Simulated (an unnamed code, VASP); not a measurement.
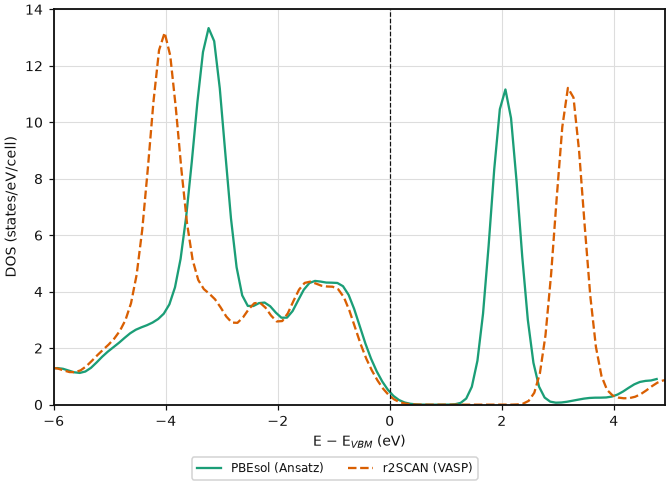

Total densities of states of cubic perovskite-type GdAlO$_{3}$, space group Pm-3m (No. 221), 5 atoms in the cell (cubic a = 3.735 Å), by two methods on the same cell. The DOS curves are built from the levels of the k mesh with Gaussians 0.55 eV wide, which also blur the band edges; ripples of that width can come from the mesh. Each is counted from its own valence-band top.

How do the methods compare?

Answer. PBEsol (unnamed code) gives a gap of 1.92 eV and r2SCAN (VASP) gives a gap of 3.06 eV. In the window shown, the tallest filled peak lies at −3.2 eV in PBEsol (unnamed code) and −4.0 eV in r2SCAN (VASP).

Settings. PBEsol (unnamed code): unnamed-code PAW, collinear spin, ferromagnetic start, no spin-orbit coupling, 7×7×7 k mesh, 420 eV cutoff, Fermi-Dirac smearing of 0.05 eV (unnamed code). r2SCAN (VASP): VASP PAW PBE potentials, release 64 (Gd, Al, O), collinear spin, ferromagnetic start, no spin-orbit coupling, 7×7×7 k mesh, 520 eV cutoff, Fermi-Dirac smearing of 0.05 eV (VASP).

Gaps are the smallest over all k points computed. The two runs differ in program as well. The cell is at −6 GPa in PBEsol (unnamed code) and −5 GPa in r2SCAN (VASP). The run ends ferromagnetic, with 7.00 μB a cell. A cell with one magnetic atom can't hold antiferromagnetic order, which such compounds often take. Spin-orbit coupling is left out, which matters for Gd. The PAW data sets were made with another functional. Semilocal functionals put the empty 4f levels of Gd too low. LDA, GGA and most meta-GGA functionals understate gaps. The cell comes from a database of computed structures, and whether it is the stable form of this composition wasn't checked. PBEsol (unnamed code): odd divisions of the mesh miss points on the zone boundary, where band edges often lie, so the gap on the mesh can be too wide. r2SCAN (VASP): the mesh misses the band edges, which the band path finds closer together.

Time and hardware:

|  | unnamed code | VASP |
| --- | --- | --- |
| wall time | 3.2 s | not given |
| run on | 2 threads | 1 core |
| processor | Arm Neoverse V2 | Intel Xeon Platinum 8488C (Sapphire Rapids) |
| launch command | `dft run input.yaml --threads 2 --pin off --max-ram 5632MiB --backend cpu --events-out ev --progress --plain --runs-dir out` | `mpirun -np 1 vasp_std > vasp.out` |

Each run was timed once on a host shared with other jobs, which can slow it. A run may also have computed things that aren't shown. The unnamed code was a development build.
